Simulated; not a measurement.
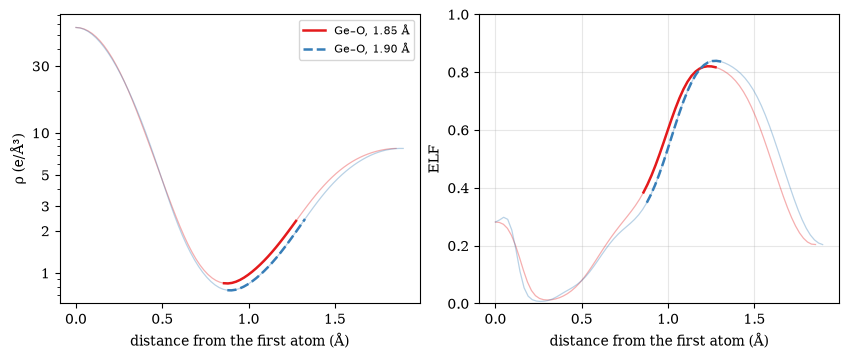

GeO₂. Valence pseudo-density and ELF along straight lines between neighbouring atoms. Thin, pale parts lie inside the atomic spheres.

Space group P4₂/mnm; not relaxed (largest force 0.5 eV/Å); computed pressure about 21 GPa in this cell.

Level of theory: the program Kohn-Sham DFT of a periodic cell, PBE, built-in PAW.

In a PAW calculation such maps are meaningful between the atoms, not at the nuclei.

```
Ge O
1.0
     4.36550    0.00000    0.00000
     0.00000    4.36550    0.00000
     0.00000    0.00000    2.84080
Ge O
2 4
Direct
  0.50000 0.50000 0.50000
  0.00000 0.00000 0.00000
  0.80700 0.19300 0.50000
  0.69300 0.69300 0.00000
  0.19300 0.80700 0.50000
  0.30700 0.30700 0.00000
```

What can be read from the curves?

Answer. Ge–O (1.85 Å): ρ is about 0.87 e/Å³ halfway; the ELF peaks at about 0.80 in the valence shell of O, 0.6 Å from its nucleus, and is about 0.50 at the midpoint.
Ge–O (1.90 Å): ρ at the midpoint is about 0.78 e/Å³; the ELF peaks at about 0.85 in the valence shell of O, 0.6 Å from its nucleus, and is about 0.45 at the midpoint.

Timing: the PBE single point behind this (6 atoms in its input) took 5.2 s on 2 threads of Arm Neoverse N1, with a peak memory of 0.36 GiB. Command: `dft run input.yaml --threads 2 --pin off --max-ram 5120MiB --backend cpu --events-out ev --progress --plain --runs-dir out`. The host was shared, so the time is rough. The program was a development build.
